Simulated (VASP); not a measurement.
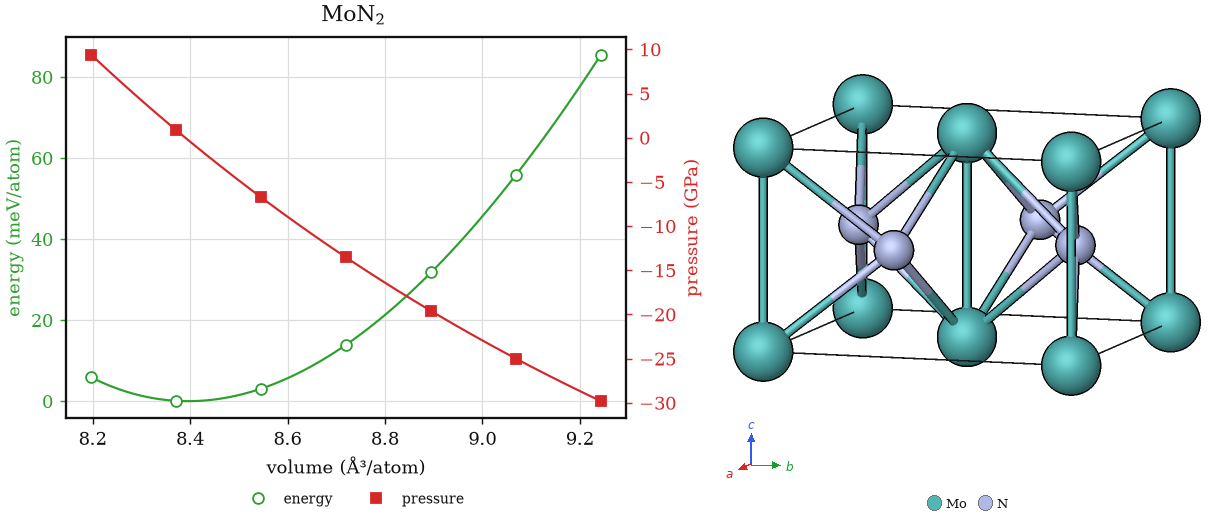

The plot gives the computed energy and pressure against volume for MoN₂, space group P4/mbm (No. 127). The conventional cell is drawn beside the plot.

Starting cell:
```xyz
6
Lattice="4.3481 0.0000 0.0000 0.0000 4.3481 0.0000 0.0000 0.0000 2.7675" Properties=species:S:1:pos:R:3 pbc="T T T"
Mo    0.0000    0.0000    0.0000
Mo    2.1740    2.1740    0.0000
N     2.6595    3.8626    1.3837
N     1.6886    0.4854    1.3837
N     0.4854    2.6595    1.3837
N     3.8626    1.6886    1.3837
```

How it was computed, with VASP 6.6.1: plane-wave DFT, no spin polarisation; energies at scaled volumes of the given cell, shape and fractions fixed, counted from the fit's minimum, third-order Birch-Murnaghan fit. Level: PBEsol.

- k mesh: 6×6×10
- occupations: Fermi–Dirac
- smearing width: 0.05 eV
- potentials: VASP PAW PBE potentials, recommended
- wave cutoff: 520 eV

Q: Give the fitted equation-of-state parameters.

A: A third-order Birch–Murnaghan fit gives V0 = 8.40 Å³/atom, B0 = 382 GPa and B′ = 4.5.

Q: What does the pressure do across the range?

A: It falls from 9.40 GPa at volume 8.1969 Å³/atom to −29.81 GPa at 9.2433 Å³/atom, and changes sign near 8.39 Å³/atom.

Keep in mind: shape and atomic fractions are frozen while scaling, which makes layered, chain and framework solids too stiff.

Wall-clock times with 6 atoms in the input: PBEsol single point, 30 s; PBEsol equation of state (7 runs), 24 s to 4.1 min each. They ran on 2 MPI ranks of Intel Xeon Platinum 8488C (Sapphire Rapids). Launch command: `mpirun -np 2 vasp_std > vasp.out`. Each time covers all that its run computed. The hosts were shared with other jobs.
